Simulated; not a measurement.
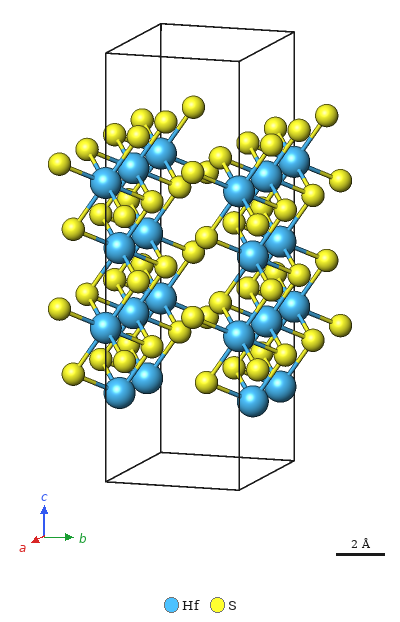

The structure (ball-and-stick view of the 2 × 1 repeat of the cell, with the vacuum cut short, seen slightly off an axis; bonded neighbours outside the cell are drawn too). Near neighbours in the crystal (not all of them lie inside the picture): Hf has 3 S at 2.53 Å; S has 3 Hf at 2.53 Å; Hf has 6 S at 2.53 Å; S has 2 Hf at 2.53 Å; S has 1 Hf at 2.53 Å.

## Single-point calculation, with input and output: HfS2 (part 1 of 2)

System: HfS2 (slab, 12 atoms in the cell).
Method: DFT PBEsol, scalar-relativistic, plane waves, PAW, no spin polarisation.

The structure derives from a Materials Project entry. It belongs to a series of runs on one base structure; here: vacuum: 7. Figures and captions count atoms from 1; the log counts them from 0 in places.

### Input file
```yaml
crystal:
  lattice:
    - [3.5922573129, 0.0, 0.0]
    - [0.0, 5.9463245039, 0.0]
    - [0.0, 0.0, 18.4069489963]
  atoms:
    - { symbol: Hf, position: [0.5, 0.0, 0.1901455804] }
    - { symbol: S, position: [0.0, 0.7562019389, 0.2464827476] }
    - { symbol: S, position: [0.5, 0.2437980611, 0.3028199148] }
    - { symbol: Hf, position: [0.0, 0.0, 0.359157082] }
    - { symbol: S, position: [0.5, 0.7562019389, 0.4154942492] }
    - { symbol: S, position: [0.0, 0.2437980611, 0.4718314164] }
    - { symbol: Hf, position: [0.5, 0.0, 0.5281685836] }
    - { symbol: S, position: [0.0, 0.7562019389, 0.5845057508] }
    - { symbol: S, position: [0.5, 0.2437980611, 0.640842918] }
    - { symbol: Hf, position: [0.0, 0.0, 0.6971800852] }
    - { symbol: S, position: [0.5, 0.7562019389, 0.7535172524] }
    - { symbol: S, position: [0.0, 0.2437980611, 0.8098544196] }
basis:
  ecutwfc: 420
kpoints:
  mp_grid: { grid: [7, 5, 1] }
hamiltonian:
  xc: pbesol
scf:
  occupations: { method: gaussian, width: 0.05 }
output:
  forces: true
  stress: true
  eigenvalues: true
efield:
  axis: 3
  dipole_correction: true
  ramp_width: 0.04
```

Run on 1 thread of AMD EPYC (Zen 5), 32 GiB of memory available, shared host.

Launch command:
```bash
dft run input.yaml --threads 1 --pin off --max-ram 2560MiB --backend cpu --events-out ev --progress --plain --runs-dir out
```

### Log
```
Engine: dft, x86_64-unknown-linux-gnu
Pseudopotentials: kind: paw
Pseudopotential: Hf, paw, valence charge 26, recommended cutoff 420 eV (normal), Hf.paw
Pseudopotential: S, paw, valence charge 6, recommended cutoff 420 eV (normal), S.paw
Functional definition: PBEsol
  exchange = pbesol_x
  correlation = pbesol_c
Crystal: 12 atoms, lattice volume = 393.186 Å³
Basis set: ecut = 420 eV, 7639 PW (Γ), exchange–correlation on 50×80×250 points (8 copies of the dense FFT grid, shifted against one another)
Bands: 92, of which v1, the nominal top of the filled ones, is band 76 counted from 1 (75 counted from 0)
Symmetry: 2 space group operations
Space group: Pm (ITA 6), of the structure as read, at distance tolerance 7.3e-5 Å
k-points: 12 of 35 (time reversal used)
Non-local potential: Hf, projectors of the file, l = 0: 3, l = 1: 2, l = 2: 2, l = 3: 3
Non-local potential: S, projectors of the file, l = 0: 2, l = 1: 2, l = 2: 2
PAW form: soft (Blöchl's): semilocal exchange-correlation on the pseudo side does not see the compensation charge
PAW frozen core: Hf, regenerated for the run's functional, and the local potential with it (the file was generated under x = pbe(κ = 0.804, μ = 0.2195149727645171), c = pbe(β = 0.06672455060314922))
PAW frozen core: S, regenerated for the run's functional, and the local potential with it (the file was generated under x = pbe(κ = 0.804, μ = 0.2195149727645171), c = pbe(β = 0.06672455060314922))
PAW one-centre angular grid: Hf, 590 points (default); XC on 64 Gauss nodes
PAW one-centre angular grid: S, 110 points (default); XC on 64 Gauss nodes
Initial density: superposition of atomic densities (neutral atoms: chi_scale 0, normalization atom), corrected by the library's trained network
Initial wavefunctions: pseudopotential atomic-orbital guess
Functional: x = pbesol(κ = 0.804, μ = 0.12345679012345678), c = pbesol(β = 0.046)
SCF iter   1: F=—  HF=-69484.541425 eV  |F-HF|=—  |Δ(HF+E_count)|=         —  Δρ=3.81e-2  dr2=1.21e2  ethr=1.77e-3  p=-0.593 e·Å  D=-2.73e-1 V/Å  ΔV_dip=5.02 eV  dr2_dipole=2.14e2  V_vac-E_F(+/−)=7.79/2.70 eV  ⟨swp⟩=7.1  Hψ=3935  notcnv=0  defer=36
efield: sawtooth ramp at fractional position 0.9800 (placed from the atoms, in the widest stretch of the axis that holds none; the zero of the levels goes with the place), width 0.0400; the density the first Hamiltonian is built on has a dipole p = -0.593 e·Å; the dipole correction subtracts the counter field D = -2.73e-1 V/Å, which shifts the + side's vacuum level by +5.02 eV against the − side's; the planar-averaged density in the ramp window peaks in size at 7.3e-3 e/Å³
preconditioner: auto → LDOS  [metal: Δε(μ)=0.016 eV  Ē_g=10.786 eV  σ=0.050 eV  W_gap=0.18  n_scr=94 (ndim 8)  ℏωp=20.5 eV  f_vac=0.287  D(μ)=11.21/eV (n_scr^D=82)  β→1.0]
SCF iter   2: F=—  HF=-69484.722535 eV  |F-HF|=—  |Δ(HF+E_count)|=   1.81e-1  Δρ=4.27e-2  dr2=4.80e1  ethr=1.77e-3  p=-0.376 e·Å  D=-1.73e-1 V/Å  ΔV_dip=3.19 eV  dr2_dipole=8.18e1  V_vac-E_F(+/−)=7.18/3.96 eV  ⟨swp⟩=3.0  Hψ=2361  notcnv=0  defer=97
SCF iter   3: F=—  HF=-69483.450287 eV  |F-HF|=—  |Δ(HF+E_count)|=    1.27e0  Δρ=3.19e-2  dr2=4.21e1  ethr=1.77e-3  p=-0.374 e·Å  D=-1.72e-1 V/Å  ΔV_dip=3.17 eV  dr2_dipole=7.53e1  V_vac-E_F(+/−)=6.90/3.69 eV  ⟨swp⟩=2.0  Hψ=1625  notcnv=0  defer=103
SCF iter   4: F=—  HF=-69482.705657 eV  |F-HF|=—  |Δ(HF+E_count)|=   7.45e-1  Δρ=1.31e-2  dr2=5.29e0  ethr=1.77e-3  p=-0.473 e·Å  D=-2.18e-1 V/Å  ΔV_dip=4.00 eV  dr2_dipole=1.06e1  V_vac-E_F(+/−)=6.99/2.92 eV  ⟨swp⟩=2.7  Hψ=1782  notcnv=0  defer=104
SCF iter   5: F=—  HF=-69482.508194 eV  |F-HF|=—  |Δ(HF+E_count)|=   1.97e-1  Δρ=7.71e-3  dr2=1.34e0  ethr=1.77e-3  p=-0.437 e·Å  D=-2.01e-1 V/Å  ΔV_dip=3.70 eV  dr2_dipole=2.60e0  V_vac-E_F(+/−)=6.97/3.21 eV  ⟨swp⟩=1.8  Hψ=1293  notcnv=0  defer=87
SCF iter   6: F=—  HF=-69482.511896 eV  |F-HF|=—  |Δ(HF+E_count)|=   3.70e-3  Δρ=8.16e-3  dr2=2.08e0  ethr=8.79e-4  p=-0.359 e·Å  D=-1.65e-1 V/Å  ΔV_dip=3.04 eV  dr2_dipole=4.10e0  V_vac-E_F(+/−)=7.00/3.90 eV  ⟨swp⟩=2.1  Hψ=1227  notcnv=0  defer=88
SCF iter   7: F=—  HF=-69482.466333 eV  |F-HF|=—  |Δ(HF+E_count)|=   4.56e-2  Δρ=5.32e-3  dr2=9.56e-1  ethr=8.79e-4  p=-0.372 e·Å  D=-1.71e-1 V/Å  ΔV_dip=3.15 eV  dr2_dipole=1.88e0  V_vac-E_F(+/−)=7.00/3.79 eV  ⟨swp⟩=1.0  Hψ=1248  notcnv=0  defer=91
SCF iter   8: F=—  HF=-69482.435848 eV  |F-HF|=—  |Δ(HF+E_count)|=   3.05e-2  Δρ=1.54e-3  dr2=3.02e-2  ethr=6.29e-4  p=-0.393 e·Å  D=-1.81e-1 V/Å  ΔV_dip=3.33 eV  dr2_dipole=1.10e-2  V_vac-E_F(+/−)=7.00/3.61 eV  ⟨swp⟩=1.0  Hψ=1011  notcnv=0  defer=92
SCF iter   9: F=—  HF=-69482.432895 eV  |F-HF|=—  |Δ(HF+E_count)|=   2.95e-3  Δρ=9.06e-4  dr2=3.86e-2  ethr=1.99e-5  p=-0.396 e·Å  D=-1.82e-1 V/Å  ΔV_dip=3.36 eV  dr2_dipole=4.22e-2  V_vac-E_F(+/−)=7.00/3.58 eV  ⟨swp⟩=2.3  Hψ=1296  notcnv=0  defer=92
SCF iter  10: F=—  HF=-69482.432041 eV  |F-HF|=—  |Δ(HF+E_count)|=   8.54e-4  Δρ=5.82e-4  dr2=3.33e-3  ethr=1.99e-5  p=-0.395 e·Å  D=-1.82e-1 V/Å  ΔV_dip=3.35 eV  dr2_dipole=1.44e-3  V_vac-E_F(+/−)=6.98/3.57 eV  ⟨swp⟩=1.0  Hψ=1011  notcnv=0  defer=92
SCF iter  11: F=—  HF=-69482.431680 eV  |F-HF|=—  |Δ(HF+E_count)|=   3.62e-4  Δρ=4.04e-4  dr2=4.51e-3  ethr=2.19e-6  p=-0.394 e·Å  D=-1.81e-1 V/Å  ΔV_dip=3.34 eV  dr2_dipole=6.75e-3  V_vac-E_F(+/−)=6.98/3.58 eV  ⟨swp⟩=2.0  Hψ=1451  notcnv=0  defer=92
SCF iter  12: F=—  HF=-69482.431566 eV  |F-HF|=—  |Δ(HF+E_count)|=   1.14e-4  Δρ=1.35e-4  dr2=1.89e-4  ethr=2.19e-6  p=-0.394 e·Å  D=-1.81e-1 V/Å  ΔV_dip=3.34 eV  dr2_dipole=9.01e-5  V_vac-E_F(+/−)=6.99/3.59 eV  ⟨swp⟩=1.0  Hψ=1011  notcnv=0  defer=92
SCF iter  13: F=—  HF=-69482.431570 eV  |F-HF|=—  |Δ(HF+E_count)|=   3.90e-6  Δρ=5.29e-5  dr2=6.48e-5  ethr=1.24e-7  p=-0.394 e·Å  D=-1.81e-1 V/Å  ΔV_dip=3.34 eV  dr2_dipole=4.44e-5  V_vac-E_F(+/−)=6.99/3.59 eV  ⟨swp⟩=2.0  Hψ=1558  notcnv=0  defer=92
SCF iter  14: F=—  HF=-69482.431201 eV  |F-HF|=—  |Δ(HF+E_count)|=   3.68e-4  Δρ=2.55e-5  dr2=1.34e-5  ethr=4.26e-8  p=-0.394 e·Å  D=-1.81e-1 V/Å  ΔV_dip=3.34 eV  dr2_dipole=1.81e-5  V_vac-E_F(+/−)=6.99/3.59 eV  ⟨swp⟩=1.6  Hψ=1179  notcnv=0  defer=93
SCF iter  15: F=—  HF=-69482.431201 eV  |F-HF|=—  |Δ(HF+E_count)|=   2.00e-7  Δρ=1.43e-5  dr2=2.10e-6  ethr=8.83e-9  p=-0.394 e·Å  D=-1.81e-1 V/Å  ΔV_dip=3.34 eV  dr2_dipole=1.32e-6  V_vac-E_F(+/−)=6.99/3.59 eV  ⟨swp⟩=2.0  Hψ=1422  notcnv=0  defer=93
SCF iter  16: F=—  HF=-69482.431201 eV  |F-HF|=—  |Δ(HF+E_count)|=   9.60e-8  Δρ=6.81e-6  dr2=4.47e-7  ethr=1.38e-9  p=-0.394 e·Å  D=-1.81e-1 V/Å  ΔV_dip=3.34 eV  dr2_dipole=8.33e-8  V_vac-E_F(+/−)=6.99/3.59 eV  ⟨swp⟩=2.0  Hψ=1622  notcnv=0  defer=93
SCF iter  17: F=—  HF=-69482.431202 eV  |F-HF|=—  |Δ(HF+E_count)|=   2.47e-8  Δρ=4.13e-6  dr2=2.06e-7  ethr=2.94e-10  p=-0.394 e·Å  D=-1.81e-1 V/Å  ΔV_dip=3.34 eV  dr2_dipole=1.19e-9  V_vac-E_F(+/−)=6.99/3.59 eV  ⟨swp⟩=2.2  Hψ=1741  notcnv=0  defer=93
SCF iter  18: F=-69482.431201 eV  HF=-69482.431201 eV  |F-HF|=5.45e-8  |Δ(HF+E_count)|=   1.39e-8  Δρ=2.04e-6  dr2=6.53e-8  ethr=6.58e-11  p=-0.394 e·Å  D=-1.81e-1 V/Å  ΔV_dip=3.34 eV  dr2_dipole=6.45e-10  V_vac-E_F(+/−)=6.99/3.59 eV  ⟨swp⟩=15.1  Hψ=4962  notcnv=0
WARN: efield: at this solve's end the planar-averaged density reaches 7.69e-3 e/Å³ inside the ramp window [0.9257, 0.0743] (bound 1e-5 e/Å³); the window's nearer edge stands 2.13 Å from this solve's nearest atom along the axis. Its work functions, free energy, forces, stress, dipole, levels and responses can be off, and this figure does not tell by how much. The cell may have no vacuum along `efield.axis`. A short vacuum, a low `basis.ecutwfc` or `basis.ecutrho_ratio` and negative occupations (`scf.occupations.method`) can put density there. See the manual's quickstart, § The vacuum guard
SCF 1 converged in 18 iterations: F = -69482.431201 eV  dr2 = 6.53e-8
  greatest PAW one-centre occupation: 0.998 electrons in one spin orbital (limit 2), on the Hf atom at site 0 (counted from 0), in its partial waves of l = 3
```

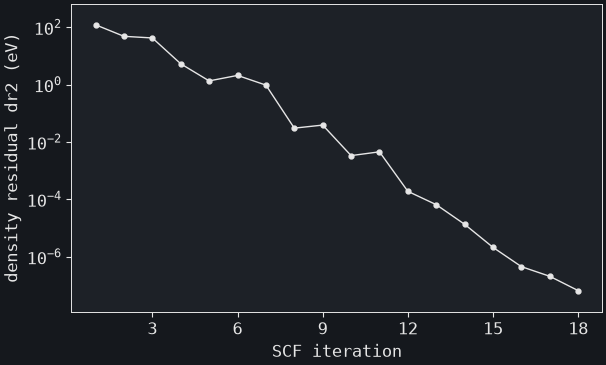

Convergence of the self-consistent field: density residual dr2 against the SCF iteration. The residual falls almost steadily, with no more than small rises.

```
SCF converged after 18 iterations
Free energy (F): -69482.431201 eV
Harris-Foulkes:  -69482.431201 eV  (|F-HF|=5.45e-8)
Internal energy: -69482.414562 eV  (E = F + TS)
E sigma→0 (E₀):  -69482.422882 eV
Entropy (-TS):   -0.016639 eV (-1.387 meV/atom)
Fermi energy:    4.844540 eV
Dipole field:    D = -0.181308 V/Å  (p = -0.393961 e·Å, saw-weighted, corrected)
Work function:   Φ+ = 6.9909 eV (in doubt: plateau slope 1.6e-1 eV/Å)   Φ− = 3.5933 eV (in doubt: plateau slope 6.7e-1 eV/Å)
Levels:          The Fermi level and band energies are counted from a zero that moves with the ramp; work functions are not
Vacuum region:   at the solve's end the planar-averaged density reaches 7.69e-3 e/Å³ inside the ramp window [0.9257, 0.0743] (bound 1e-5 e/Å³)
--- Per-component energies (eV) ---
  E_band       = -1548.695586
  E_kinetic    = 2528.070334
  E_local      = -64754.375271  (includes V_loc(G=0)·N_el)
  E_nonlocal   = -4723.831478
  E_hartree    = 30759.490846
  E_xc         = -1949.952348
  E_vxc        = -1749.664380  (∫ρ·V_xc dr)
  E_paw        = -31898.638224  (= ΣΔE_a)
  E_vpaw       = 5647.116499  (= ΣTr[D̂ρ^β])
  E_aug_tail   = 0.000007  (compensation charges beyond the density's cutoff)
  E_efield     = 0.035714  (sawtooth field / dipole correction)
  E_vefield    = -14.969818  (∫n·V_field dr)
  E_ewald      = 551.285896
  E_core_change = 5.499961  (= ΣΔE_core)
  E_smearing   = -0.016639  (= −TS)
  E_closure    = 0.000000  (closes the sum)
  Σ components = -69482.431201   (vs F -69482.431201, Δ=0.00e0)
```

Time and hardware: the PBEsol single point behind this (12 atoms in its input) took 24 s of wall time on one thread of AMD EPYC 9R45 (Zen 5). The machine was shared with other jobs. The program was a development build.
